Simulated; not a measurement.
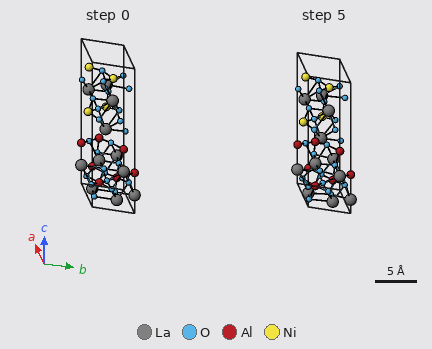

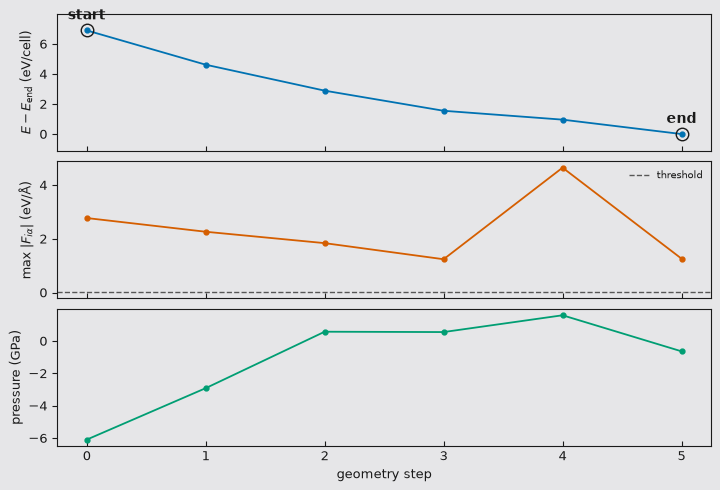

First and last geometry of a relaxation of an interface cell of composition La2AlNiO6, with the history of the run. A ball-and-stick model of the cell of the calculation, seen from a free direction.

Case: film shifted by (0, 0) in the plane.

Method: DFT PBEsol, scalar-relativistic, plane waves, PAW. Settings: plane-wave cutoff 420 eV; k-point mesh 9 × 9 × 2; occupations gaussian; smearing width 0.1 eV; no spin polarisation; cell relaxed at fixed a, b, gamma, alpha, beta; force threshold 0.02 eV/Å; at most 70 steps.

Read the history and describe the run.

Answer. The run was cut off at its time limit before the relaxation converged, so the last structure is only a point on the way. Over 5 geometry steps the energy falls by 6.895 eV per cell of the calculation. The largest force component goes from 2.8 to 1.3 eV/Å. Pressure: −6.10 GPa at the start and −0.64 GPa at the end. An O atom moves most relative to the cell: 0.46 Å along [0 −1 −2]. By element the largest moves are O 0.46 Å, La 0.41 Å, Al 0.36 Å, Ni 0.35 Å. The drawn cell changes as follows: a = b unchanged at 5.353 Å, c 21.184 → 19.138 Å (−9.7 %); the volume changes by −9.7 %. Among the contacts that change: Ni–O 3.184 → 2.167 Å, Al–O 2.700 → 1.749 Å, La–La 4.245 → 3.570 Å, La–Ni 3.455 → 2.828 Å. New near contacts form: Al–O (2.70 → 1.75 Å), Ni–O (3.18 → 2.17 Å). Bond angles that change, for instance: La–O–La 180.0° → 165.0°, La–O–La 180.0° → 166.9°, La–O–La 180.0° → 167.8°. Cost: 91 min on 8 threads of Arm Neoverse N1 (shared host), peak memory 8.8 GiB.
